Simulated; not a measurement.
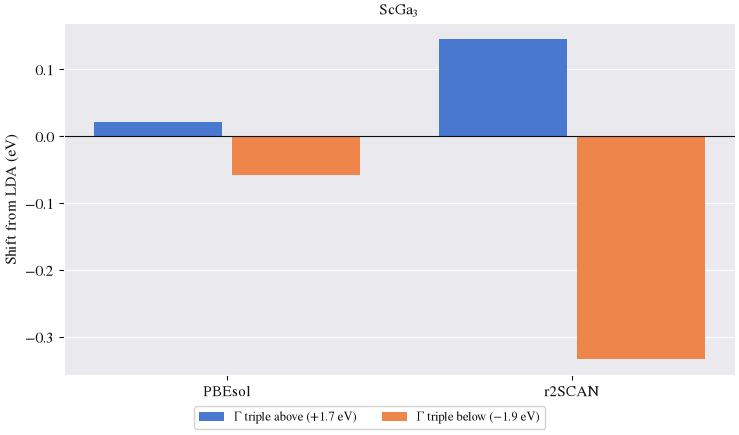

Levels near the Fermi level of ScGa$_{3}$, space group Pm-3m, 4 atoms in the cell (cubic a = 4.095 Å), a metal, by three methods on one cell, as shifts from LDA. Each level is counted from the Fermi level of its run and named by k point, degeneracy (spin aside) and side; the legend gives its LDA energy. The cell is at −5 GPa in LDA.

### Which method departs most from LDA, and how?

r2SCAN: it moves Γ triple above by +0.15 eV and Γ triple below by −0.33 eV. At these levels the other method stays within 0.06 eV of LDA.

```
method  Γ triple above (eV)  Γ triple below (eV)
   LDA                 1.74                −1.86
PBEsol                 1.76                −1.91
r2SCAN                 1.89                −2.19
```

Settings. LDA: all-electron LAPW, 7×7×7 k mesh, Fermi-Dirac smearing of 0.05 eV. PBEsol: all-electron LAPW, 7×7×7 k mesh, Fermi-Dirac smearing of 0.05 eV. r2SCAN: all-electron LAPW, 7×7×7 k mesh, Fermi-Dirac smearing of 0.05 eV. No run carries moments or holds spin-orbit coupling.

The Fermi levels are those of this mesh and smearing.

Wall times with 4 atoms in the input: LDA band structure, 15 s; PBEsol band structure, 16 s; r2SCAN band structure, 19 s. They ran on 2 threads of AMD EPYC (Zen 3). This isn't a like-for-like benchmark. The hosts were shared, and the program was a development build.
